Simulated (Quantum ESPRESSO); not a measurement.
**CdSe: 7 runs along one coordinate**

System: CdSe (4 atoms in the cell).
Method: Kohn-Sham DFT of a periodic cell, r2SCAN, SG15 PBE 1.2, no spin polarisation (Quantum ESPRESSO 7.5).

The 7 runs differ only in the geometry, by an even scaling of the cell at fixed fractional positions. The structure derives from an entry of the Crystallography Open Database.

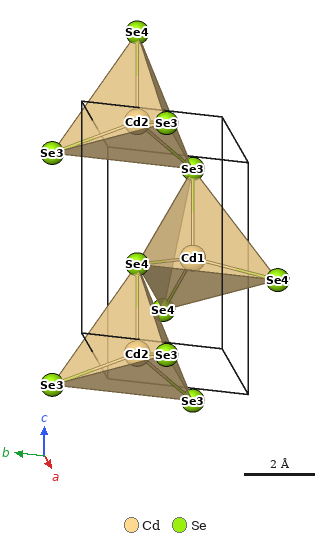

Figure 1. The structure of run 4 (polyhedral view of the cell of the calculation, seen at an oblique angle; polyhedra are completed across the faces of the cell; atoms are numbered from 1 in the order of the input). An atom can appear more than once, as a periodic image.

**Input of run 4**
```
&CONTROL
  calculation = 'scf'
  prefix = 'pwscf'
  outdir = './tmp'
  pseudo_dir = './pseudo'
  tstress = .true.
  disk_io = 'nowf'
/
&SYSTEM
  ibrav = 0
  nat = 4
  ntyp = 2
  ecutwfc = 70
  nbnd = 36
  input_dft = 'r2scan'
  occupations = 'smearing'
  smearing = 'fd'
  degauss = 0.00367493
  nosym = .true.
  nr1 = 48
  nr2 = 48
  nr3 = 96
/
&ELECTRONS
  conv_thr = 1d-08
  electron_maxstep = 120
  mixing_beta = 0.5
/
ATOMIC_SPECIES
Cd   112.4140 Cd_ONCV_PBE-1.2.upf
Se    78.9710 Se_ONCV_PBE-1.2.upf
CELL_PARAMETERS angstrom
   4.3000000000    0.0000000000    0.0000000000
  -2.1500000000    3.7239092363    0.0000000000
   0.0000000000    0.0000000000    7.0200000000
ATOMIC_POSITIONS crystal
Cd     0.6666666667    0.3333333333    0.5000000000
Cd     0.3333333333    0.6666666667    0.0000000000
Se     0.6666666667    0.3333333333    0.8850000000
Se     0.3333333333    0.6666666667    0.3850000000
K_POINTS automatic
3 3 2 0 0 0
```

Command:
```bash
OMP_NUM_THREADS=1 mpirun -n 4 pw.x -in pw.in > pw.out
```

Run 3 differs from it as follows:
```diff
-   4.3000000000    0.0000000000    0.0000000000
-  -2.1500000000    3.7239092363    0.0000000000
-   0.0000000000    0.0000000000    7.0200000000
+   4.2711400700    0.0000000000    0.0000000000
+  -2.1355700350    3.6989158038    0.0000000000
+   0.0000000000    0.0000000000    6.9728844864
```

**Results, with one run withheld**

```tsv
run	volume per atom (Å³)	free energy per atom, from the lowest run given (meV)	pressure (GPa)	gap on the mesh (eV)
1	26.416	50.56	6.37	1.12
2	26.978	31.00	4.79	1.08
3	27.540	?	?	?
4	28.102	7.05	2.11	0.98
5	28.665	1.63	0.97	0.94
6	29.227	0.00	−0.04	0.89
7	29.789	1.76	−0.96	0.85
```

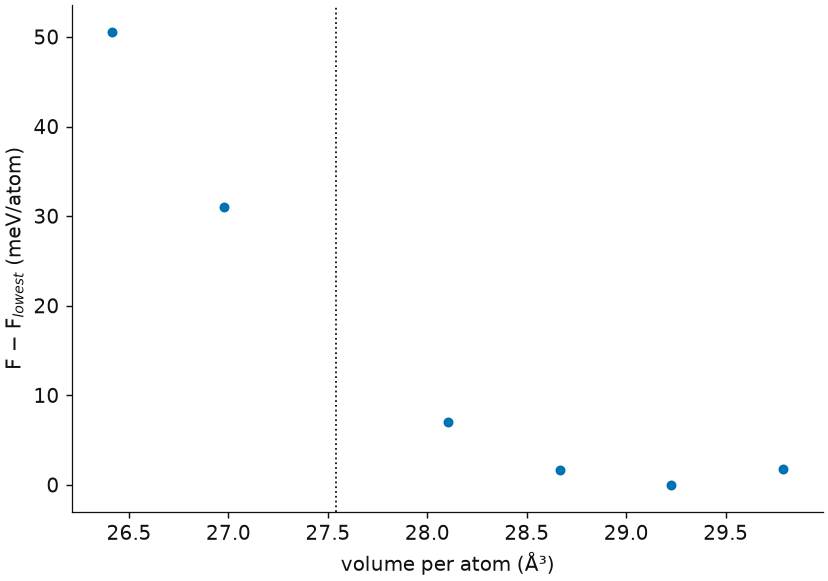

Figure 2. Free energy per atom of the runs given; the dotted line marks run 3.

Fit the runs given and predict run 3.

A cubic polynomial in V^(−2/3) (the Birch–Murnaghan form), fitted to the 6 runs given, misses them by under 0.01 meV per atom. With x = V^(−2/3) − 0.10805 Å⁻², it reads F = 6.3617 + 4900.7 x + 9.5027e+05 x² + 2.651e+06 x³ (meV per atom). At run 3 it gives 16.68 meV per atom, and the run itself gives 16.67. The slope of the fit gives a pressure −dF/dV of 3.39 GPa there, and the run prints 3.38 GPa. The fit has its minimum at 29.206 Å³ per atom, where V d²F/dV² gives 50.4 GPa. Cell shape and fractional positions are held, so this is the stiffness under even scaling; the relaxed bulk modulus wasn't computed. The gap on the mesh goes, without turning, from 1.12 eV in run 1 to 0.85 eV in run 7; run 3 has 1.03 eV. These are gaps of this functional on this mesh, which can miss the band edges; they aren't the measured gap.

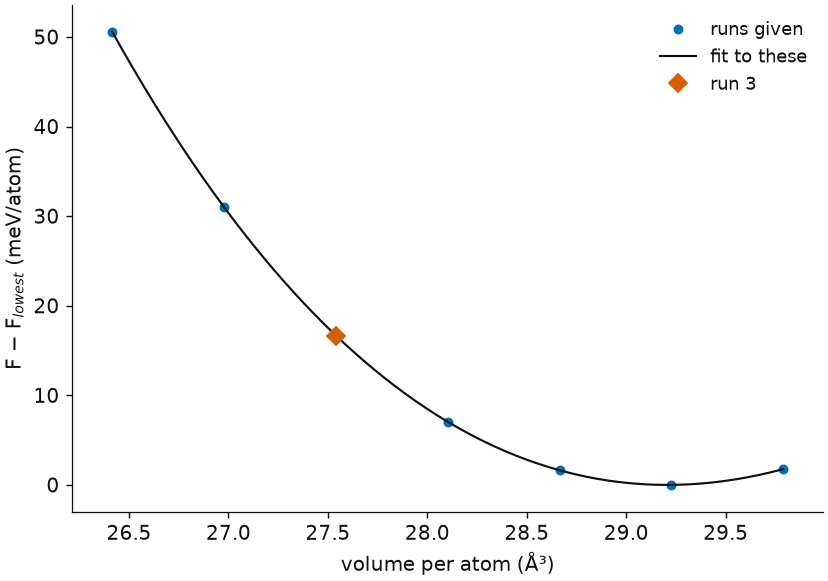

Figure 3. The fit and the withheld run.

**Some lines of the output (run 3)**
```
[...]
     total energy              =    -659.55617097 Ry
     total energy              =    -659.71457143 Ry
     total energy              =    -659.72852063 Ry
     total energy              =    -659.72941233 Ry
     total energy              =    -659.72952357 Ry
     total energy              =    -659.72952704 Ry
     total energy              =    -659.72952775 Ry
     total energy              =    -659.72952786 Ry
     total energy              =    -659.72952787 Ry
     the Fermi energy is     7.8103 ev
!    total energy              =    -659.72952787 Ry
     The total energy is F=E-TS. E is the sum of the following terms:
     Computing stress (Cartesian axis) and pressure
          total   stress  (Ry/bohr**3)                   (kbar)     P=       33.81
```

Notes: Further notes kept with the run: potentials made for another functional. Points of doubt noted for this run: coarse mesh; potentials made for another functional.

Run times: 7 timed runs behind this (r2SCAN single point; inputs of 4 atoms) took 36 to 39 s of wall time each (median 37 s), on 4 MPI ranks of AMD EPYC 7R43 (Zen 3). The hosts were shared with other jobs.
